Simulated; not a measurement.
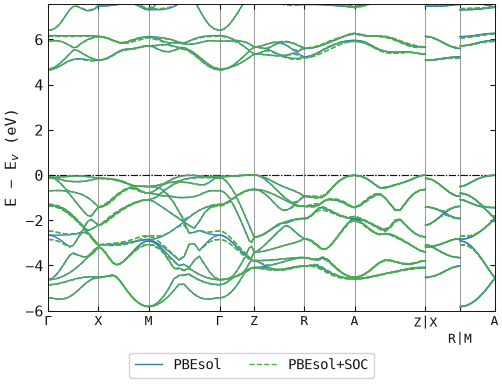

Band structures of HfO2, space group P4_2/nmc (No. 137), 6 atoms in the cell (a = 3.558 Å, c = 5.172 Å (tetragonal axes)), by two methods on the same cell. Each is counted from its own valence-band top.

How do the methods compare?

Answer. The gap hardly changes: PBEsol gives a gap of 4.64 eV along the path and PBEsol+SOC gives a gap of 4.65 eV along the path.

Settings. PBEsol: built-in PAW, no spin polarisation, no spin-orbit coupling, 8×8×5 k mesh, 420 eV cutoff, Fermi-Dirac smearing of 0.05 eV. PBEsol+SOC: built-in PAW, spin-orbit coupling, no magnetisation, 6×6×4 k mesh, 420 eV cutoff, Fermi-Dirac smearing of 0.05 eV.

The PAW data sets were made with another functional. LDA, GGA and most meta-GGA functionals understate gaps. The usual form of HfO2 is monoclinic.

Of two timed runs behind this (inputs of 6 atoms), the shorter needed 7.5 s of wall time and the longer 68 s, on 2 threads of AMD EPYC 7R13 (Zen 3) or Intel Xeon 6975P-C (Granite Rapids). The hosts were shared, and the program was a development build.
